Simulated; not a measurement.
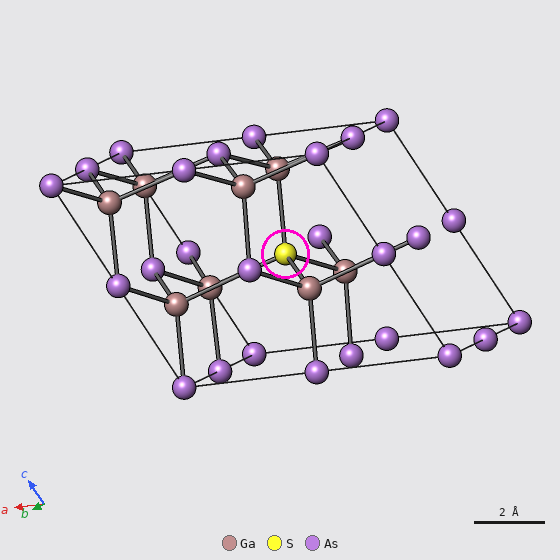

The crystal in a ball-and-stick representation, seen from a general direction. The wireframe shows the supercell. The host is GaAs, in a cell of 16 sites, and the cell carries a charge of +1. A ring marks the defect's site.

**What kind of defect was put in?**

Sulfur on an arsenic site (a substitutional impurity). It is bonded to four Ga in a tetrahedral arrangement at about 2.5 Å.

The atoms were relaxed in the host's cell with DFT LDA, scalar-relativistic, plane waves, PAW.

Timing: the LDA relaxation behind this (16 atoms in its input) needed 86 s on 4 threads of Intel Xeon at 2.1 GHz (Emerald Rapids), with a peak memory of 1.4 GiB. The machine was shared, so the time is rough. The program was a development build.
